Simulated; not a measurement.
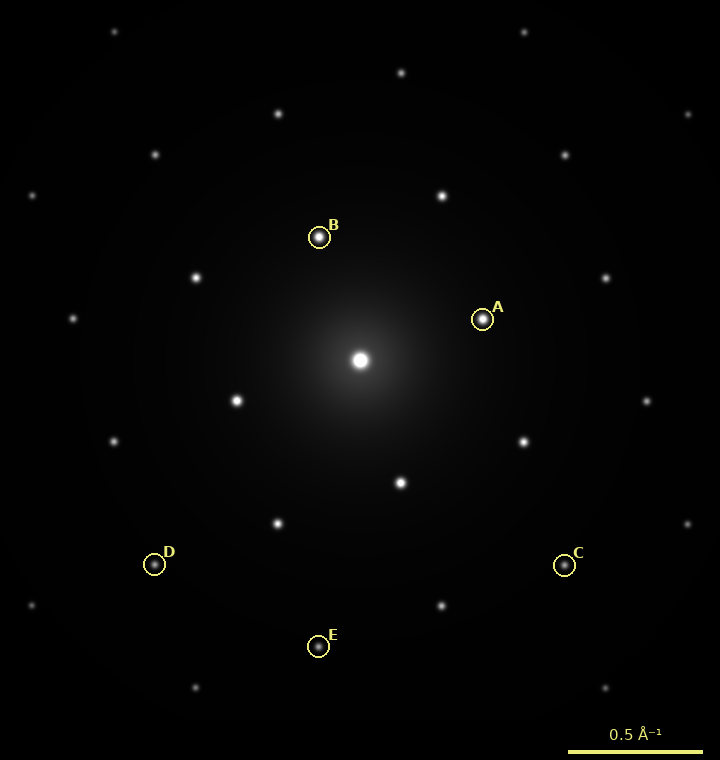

Computed electron diffraction pattern, 200 kV, single scattering only, B = 0.8 Å². The zone axis points towards the electron source and the pattern is seen from the source side.

Cr, space group Im-3m (No. 229), a = 2.91 Å. Structure: the input geometry of an electronic-structure calculation (not necessarily at equilibrium).

```
Cr
1.0
     2.91000    0.00000    0.00000
     0.00000    2.91000    0.00000
     0.00000    0.00000    2.91000
Cr
2
Direct
  0.00000 0.00000 0.00000
  0.50000 0.50000 0.50000
```

Spot A is indexed -1 1 0 and spot B -1 -1 0.

Question: Index the other marked spots.

Answer: C = A − 2B = 1 3 0 (d = 0.920 Å). D = −2A − B = 3 -1 0 (d = 0.920 Å). E = −A − 2B = 3 1 0 (d = 0.920 Å).

Question: Give [uvw].

Answer: The cross product of A and B is parallel to [001]; every spot obeys hu + kv + lw = 0.

Run time: the calculation behind this (2 atoms in its input) took 21 s of wall time on 2 threads (processor not recorded). The program was a development build.
